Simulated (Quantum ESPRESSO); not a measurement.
# A series of single points on ZrS

System: ZrS (Fm-3m, 2 atoms in the cell).
Method: Kohn-Sham DFT of a periodic cell, PBEsol, GBRV 1.5 PBEsol, no spin polarisation (Quantum ESPRESSO 7.5).

The 7 runs differ only in the geometry, by an even scaling of the cell at fixed fractional positions. The structure derives from an entry of the Crystallography Open Database.

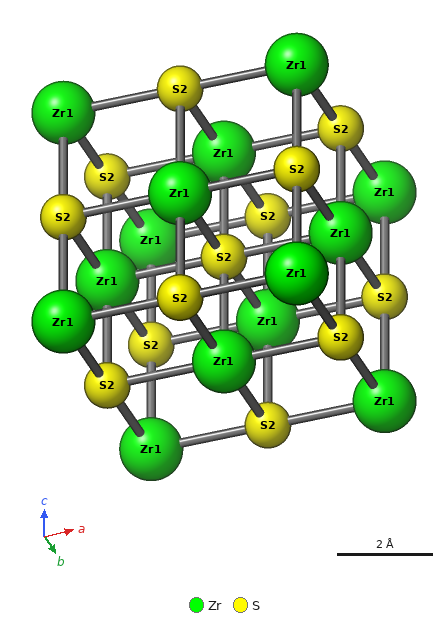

Figure 1. The structure of run 4 (ball-and-stick view of the cell 4 times as large as that of the calculation, set on its symmetry axes, seen at an oblique angle; atoms are numbered from 1 in the order of the input). An atom can appear more than once, as a periodic image.

## Input of run 4
```
&CONTROL
  calculation = 'scf'
  prefix = 'pwscf'
  outdir = './tmp'
  pseudo_dir = './pseudo'
  tprnfor = .true.
  tstress = .true.
  disk_io = 'low'
/
&SYSTEM
  ibrav = 0
  nat = 2
  ntyp = 2
  ecutwfc = 45
  ecutrho = 360
  nbnd = 15
  occupations = 'smearing'
  smearing = 'fd'
  degauss = 0.00367493
/
&ELECTRONS
  conv_thr = 4d-10
  electron_maxstep = 120
  mixing_beta = 0.5
/
ATOMIC_SPECIES
Zr    91.2240 zr_pbesol_v1.uspp.F.UPF
S     32.0600 s_pbesol_v1.4.uspp.F.UPF
CELL_PARAMETERS angstrom
   0.0000000000    2.6250000000    2.6250000000
   2.6250000000    0.0000000000    2.6250000000
   2.6250000000    2.6250000000    0.0000000000
ATOMIC_POSITIONS crystal
Zr     0.0000000000    0.0000000000    0.0000000000
S      0.5000000000    0.5000000000    0.5000000000
K_POINTS automatic
9 9 9 0 0 0
```

## File pp_density.in of run 4
```
&INPUTPP
  prefix = 'pwscf'
  outdir = './tmp'
  filplot = 'density.dat'
  plot_num = 0
/
&PLOT
  nfile = 1
  filepp(1) = 'density.dat'
  iflag = 3
  output_format = 6
  fileout = 'density.cube'
/
```

## File pp_potential.in of run 4
```
&INPUTPP
  prefix = 'pwscf'
  outdir = './tmp'
  filplot = 'potential.dat'
  plot_num = 11
/
&PLOT
  nfile = 1
  filepp(1) = 'potential.dat'
  iflag = 3
  output_format = 6
  fileout = 'potential.cube'
/
```

Command:
```bash
OMP_NUM_THREADS=1 mpirun -n 2 pw.x -nk 2 -in pw.in > pw.out
OMP_NUM_THREADS=1 mpirun -n 1 pp.x -in pp_density.in > pp_density.out
OMP_NUM_THREADS=1 mpirun -n 1 pp.x -in pp_potential.in > pp_potential.out
```

Run 3 has the same physical settings and fractional positions; its lattice vectors (Å) are:
```
   0.000000    2.607382    2.607382
   2.607382    0.000000    2.607382
   2.607382    2.607382    0.000000
```

## Results, with one run withheld

```tsv
run	volume per atom (Å³)	free energy per atom, from the lowest run given (meV)	pressure (GPa)
1	17.003	0.63	1.87
2	17.364	0.00	−1.28
3	17.726	?	?
4	18.088	18.16	−6.58
5	18.450	35.57	−8.81
6	18.811	57.73	−10.79
7	19.173	84.12	−12.56
```

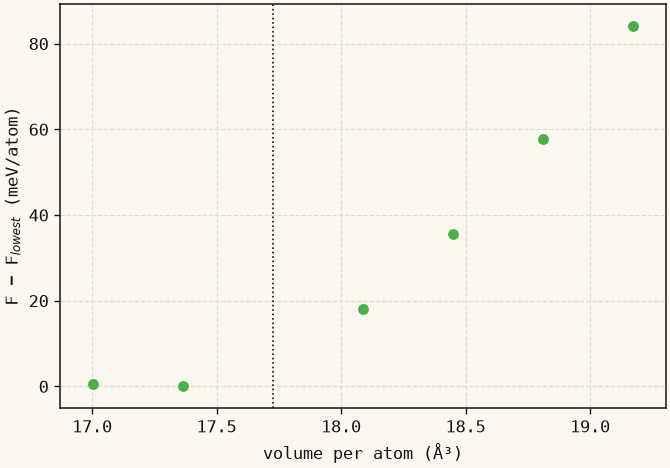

Figure 2. Free energy per atom of the runs given; the dotted line marks run 3.

What should run 3 give?

A cubic polynomial in V^(−2/3) (the Birch–Murnaghan form), fitted to the 6 runs given, misses them by at most 0.02 meV per atom. With x = V^(−2/3) − 0.14495 Å⁻², it reads F = 19.52 − 7944.1 x + 7.7739e+05 x² + 1.3524e+06 x³ (meV per atom). At run 3 it gives 6.08 meV per atom, and the run itself gives 6.09. The slope of the fit gives a pressure −dF/dV of −4.07 GPa there, and the run prints −4.08 GPa. The fit has its minimum at 17.214 Å³ per atom, where V d²F/dV² gives 149 GPa: the bulk modulus at this level, since symmetry fixes the shape and the positions.

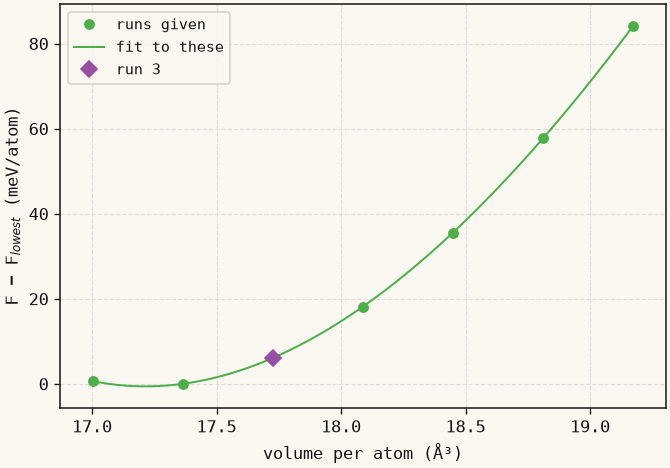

Figure 3. The fit and the withheld run.

## Some lines of the output (run 3)
```
[...]
     unit-cell volume          =     239.2437 (a.u.)^3
     number of k points=    35  Fermi-Dirac smearing, width (Ry)=  0.0037
     total energy              =    -123.35714528 Ry
     total energy              =    -123.36640823 Ry
     total energy              =    -123.36714654 Ry
     total energy              =    -123.36717523 Ry
     total energy              =    -123.36718369 Ry
     total energy              =    -123.36718431 Ry
     total energy              =    -123.36718437 Ry
     the Fermi energy is    14.8465 ev
!    total energy              =    -123.36718437 Ry
     The total energy is F=E-TS. E is the sum of the following terms:
     Computing stress (Cartesian axis) and pressure
          total   stress  (Ry/bohr**3)                   (kbar)     P=      -40.82
```

Notes on the run: negative rho.

Timing: 7 timed runs behind this (PBEsol single point; inputs of 2 atoms) needed 7.4 to 11 s of wall time each (median 8.1 s), on 2 MPI ranks of Arm Neoverse V2. The hosts were shared with other jobs.
